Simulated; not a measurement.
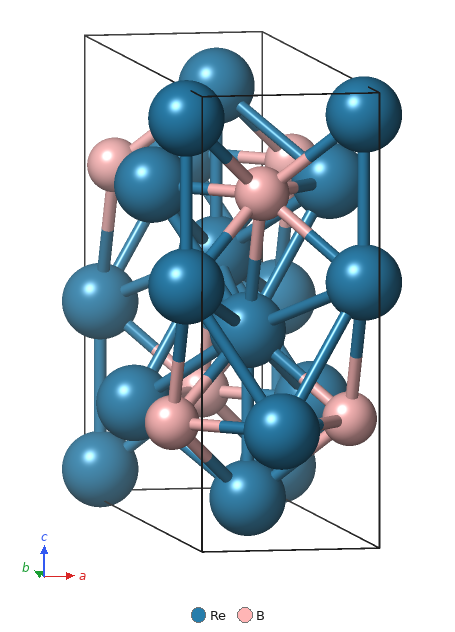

View slightly off an axis, drawn as a ball-and-stick model. The conventional unit cell is drawn as a box.

Re3B, space group Cmcm (No. 63), a = 2.904 Å, b = 9.396 Å, c = 7.341 Å, α = 90.00°, β = 90.00°, γ = 90.00°. The structure comes from a structure as deposited in the Crystallography Open Database. Earlier steps of the study may have refined or changed the cell and positions. It was run through an electronic-structure code as a DFT input.

This one geometry was computed with an electronic-structure code (DFT, plane waves, PAW) at four levels of theory: PBEsol, r2SCAN, PBE and PBE with spin-orbit coupling.

### Which level gives the highest pressure at this volume, and what does that say about its equilibrium volume?

Highest: PBE (0.0 GPa) and PBE with spin-orbit coupling (0.1 GPa), which points to the largest equilibrium volume. Lowest, with the smallest volume: PBEsol (-9.2 GPa). Levels within 0.5 GPa of each other can't be told apart.

### How does the band gap change with the level of theory?

All levels give a metal.

### Collect the results in a table.

| level | cutoff (eV) | k-mesh of the run's cell | gap (eV) | pressure (GPa) |
| --- | --- | --- | --- | --- |
| PBEsol | 420 | 12×12×6 | metal | -9.2 |
| r2SCAN | 500 | 12×12×6 | metal | -6.2 |
| PBE | 420 | 12×12×6 | metal | 0.0 |
| PBE with spin-orbit coupling | 420 | 12×12×6 | metal | 0.1 |

Gaps are taken on the k-mesh, the band path or extra points of each run.

Wall time of the runs with 8 atoms in the input: PBEsol single point, 2.7 min; PBE single point, 2.9 min; r2SCAN single point, 4.4 min; PBE single point with spin-orbit coupling, 7.5 min. They ran on 2 threads of Arm Neoverse V2. Launch command: `dft run input.yaml --threads 2 --pin off --max-ram 5120MiB --backend cpu --events-out ev --progress --plain --runs-dir out`. This isn't a like-for-like benchmark. The hosts were shared, and the program was a development build.
